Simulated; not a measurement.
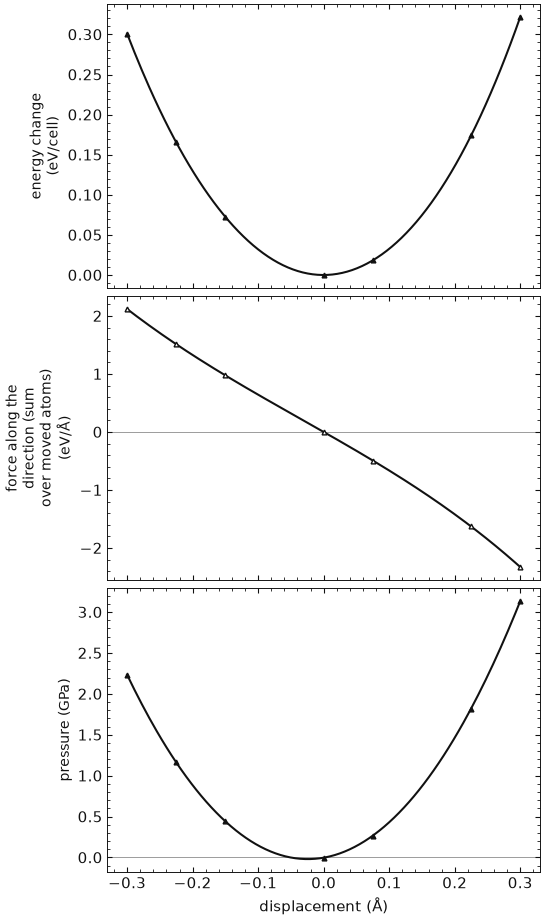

Caption: Energy change, force along the direction (sum over moved atoms) and pressure against displacement for BaTiO₃, space group Amm2 (No. 38).

The energy rises on both sides of the starting structure, which is therefore the lowest of these points. The energy change is 0.3010 eV/cell at displacement −0.300 Å and 0.3218 eV/cell at 0.300 Å; the lowest computed point is at displacement 0.000 Å (0.0000 eV/cell), in a single well. The force along the direction (sum over moved atoms) falls from 2.12 eV/Å at displacement −0.300 Å to −2.33 eV/Å at 0.300 Å, and changes sign near 0.00 Å. The pressure goes from 2.234 GPa at displacement −0.300 Å to 3.135 GPa at 0.300 Å, not monotonically, with a low of −0.003 GPa at 0.000 Å. The harmonic force constant k (E = k x²/2 near the start) is 6.43 eV/Å².

Computed with an electronic-structure code: all atoms of one element of a crystal moved along a line, all else fixed, by plane-wave density functional theory with PAW datasets, free energies less that of the undisturbed cell, pressure positive in compression; scalar-relativistic. Level: r2SCAN+U, no spin polarisation.

wave cutoff 500 eV; k mesh 6×6×6; occupations Gaussian; smearing width 0.05 eV; k shift (0, 0, 0) (mesh steps); start relaxed; moved element Ba; direction (0, 0, 1) (Cartesian unit vector).

Structure:
```
CELL_PARAMETERS angstrom
3.99514 0.00000 0.00000
0.00000 2.84248 2.84801
0.00000 -2.84248 2.84801
ATOMIC_POSITIONS crystal
Ba 0.00000 0.00441 0.00441
Ti 0.50000 0.51358 0.51358
O 0.00000 0.49471 0.49471
O 0.50000 0.49543 0.98809
O 0.50000 0.98809 0.49543
```

Run times: 7 of the runs behind this (r2SCAN+U single point; inputs of 5 atoms) needed 51 to 63 s of wall time each (median 54 s), on one thread of Intel Xeon at 2.5 GHz (Skylake/Cascade Lake). Launch command: `dft run input.yaml --threads 1 --pin off --max-ram 2560MiB --backend cpu --events-out ev --progress --plain --runs-dir out`. The hosts were shared, and the program was a development build.
